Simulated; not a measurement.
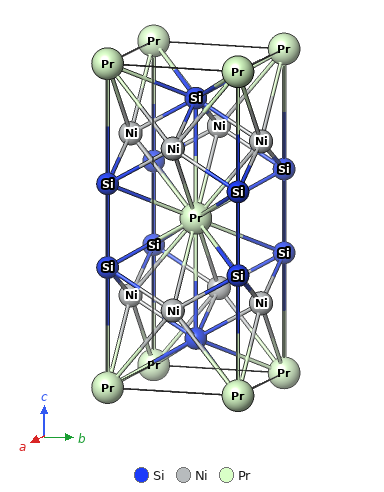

An orthographic ball-and-stick view of the structure, slightly off an axis. The frame is the conventional unit cell; atoms at its boundary are shown with their periodic copies.

The cell measures a = 4.102 Å, b = 4.102 Å, c = 9.756 Å, α = 90.00°, β = 90.00°, γ = 90.00°.

The composition is PrSi$_{2}$Ni$_{2}$.

**Lattice type?**

Body-centred tetragonal.

**Which of the 230 space groups is it?**

I4/mmm (No. 139), with Si on 4e, Ni on 4d and Pr on 2a.

**Name the structure type.**

ThCr₂Si₂ type.

Provenance: a structure as deposited in the Crystallography Open Database, scaled to 104.1 % of the listed volume; not relaxed. It went into a calculation with the program.

At this level of theory the cell isn't at rest (stretched, at -5 GPa), so its distances can differ from those at equilibrium, the more so the softer the solid.

Cost: the run behind this (5 atoms in its input) took 66 s of wall time on one thread (processor not recorded). The program was a development build.
